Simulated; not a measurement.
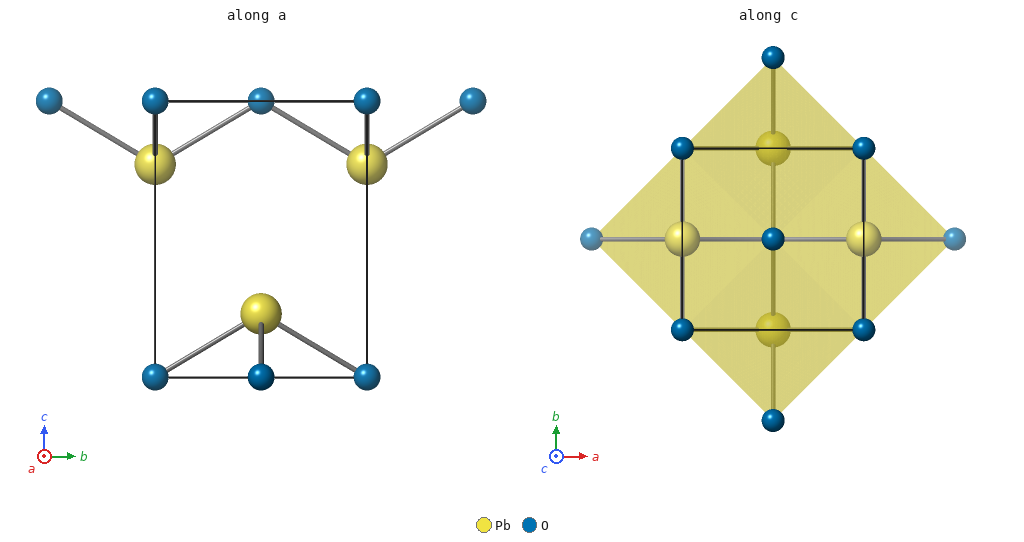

The image is a polyhedral drawing of a crystal, viewed along the a axis and along the c axis. The wireframe shows the simulation cell. A few atoms beyond the faces are included.

The program read this input:
```yaml
crystal:
  lattice:
    - [3.9804039067, 0.0, 0.0]
    - [0.0, 3.9804039067, 0.0]
    - [0.0, 0.0, 5.186446925]
  atoms:
    - { symbol: Pb, position: [0.0, 0.5, 0.2290839886] }
    - { symbol: Pb, position: [0.5, 0.0, 0.7709160114] }
    - { symbol: O, position: [0.0, 0.0, 0.0] }
    - { symbol: O, position: [0.5, 0.5, 0.0] }
kpoints:
  mp_grid: { grid: [6, 6, 6] }
  band_path:
    path:
      - [0.0, 0.0, 0.0]
      - [0.0, 0.5, 0.0]
      - [0.5, 0.5, 0.0]
      - [0.0, 0.0, 0.5]
      - [0.0, 0.5, 0.5]
      - [0.5, 0.5, 0.5]
      - [-0.0625, -0.0625, 0.0]
    npoints: 1
hamiltonian:
  xc: pbe
scf:
  occupations: { method: fermi_dirac, width: 0.02 }
  n_extra_bands: 5
output:
  forces: true
  stress: true
  eigenvalues: true
```
Run as:
```sh
dft run input.yaml --threads 4 --pin off --max-ram 5529MiB --backend cpu --events-out ev --progress --plain --runs-dir out
```

Run with an electronic-structure code, DFT, PBE, plane waves, PAW and these settings: E_cut = 420 eV, 6×6×6 k-mesh, Fermi-Dirac smearing of 0.02 eV, no spin polarisation.

Predict the gap.

A semiconductor at this level, with a gap of 1.37 eV, indirect; the smallest direct gap is 2.23 eV.

State the hydrostatic pressure.

The computed pressure is 3.7 GPa (compressed: it would expand).

Starting structure: a structure based on an entry of the Crystallography Open Database. The cell was then strained or its atoms displaced on purpose. The program was used for an electronic-structure calculation on it.

The PBE single point behind this (4 atoms in its input) took 0.86 s on 4 threads of Intel Xeon 6975P-C (Granite Rapids), with a peak memory of 0.46 GiB. The host was shared, so the time is rough. The program was a development build.
